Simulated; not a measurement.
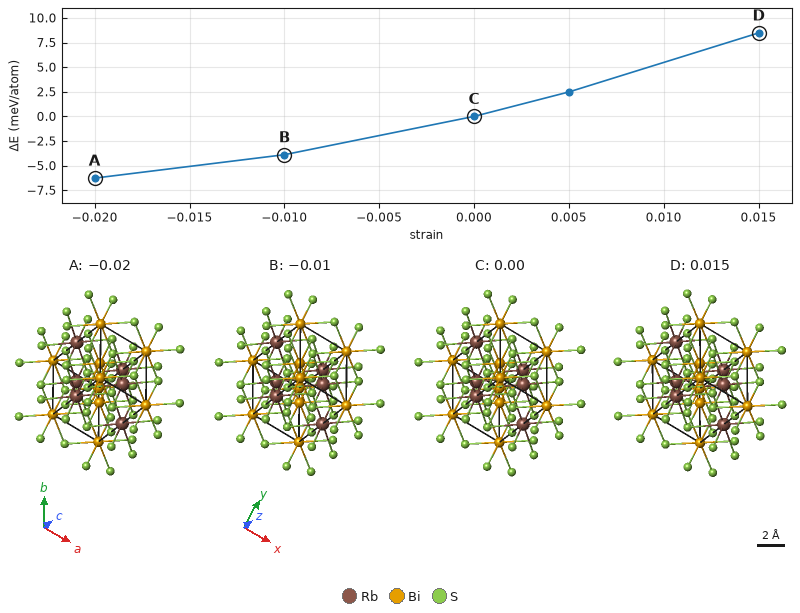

A scan of crystalline RbBiS₂ (R-3m): the cell is strained along x alone, with the atoms kept at their fractional coordinates. x, y and z are the Cartesian axes of the input. The lettered frames are marked on the plot. The picture is a ball-and-stick view of the conventional cell (3 times the calculation's cell), seen along the c axis, with a slight tilt. Lengths and directions refer to the drawn axes.

All numbers below come from DFT LDA, scalar-relativistic, plane waves, PAW. Set-up: plane-wave cutoff 420 eV; k-point mesh 9 × 9 × 9; occupations gaussian; smearing width 0.05 eV; no spin polarisation. Energies (free energies at the smearing named) are counted from the cell as listed in its source, which wasn't relaxed.

Read off the main features of the energy profile.

Of the computed points the lowest is at the strain −0.02, −6.3 meV/atom. The energy is still falling at the end of the range, so the minimum along this coordinate lies there or beyond. The end points stand at −6.3 meV/atom (−0.02) and 8.5 meV/atom (0.015). The unrelaxed reference is under a pressure of −2.7 GPa, which tilts the curve. The distortion takes the space group from R-3m to C2/m. At the strain −0.02 the cell of the drawing goes a 4.155 → 4.072 Å, b 4.155 → 4.135 Å, γ 120.0° → 119.5°.

Time and hardware: 5 of the runs behind this (LDA single point; inputs of 4 atoms) took 6.6 to 14 s of wall time each (median 13 s), on one thread (processor not recorded). Launch command: `dft run input.yaml --threads 1 --pin off --max-ram 1228MiB --backend cpu --events-out ev --progress --plain --runs-dir out`. The program was a development build.
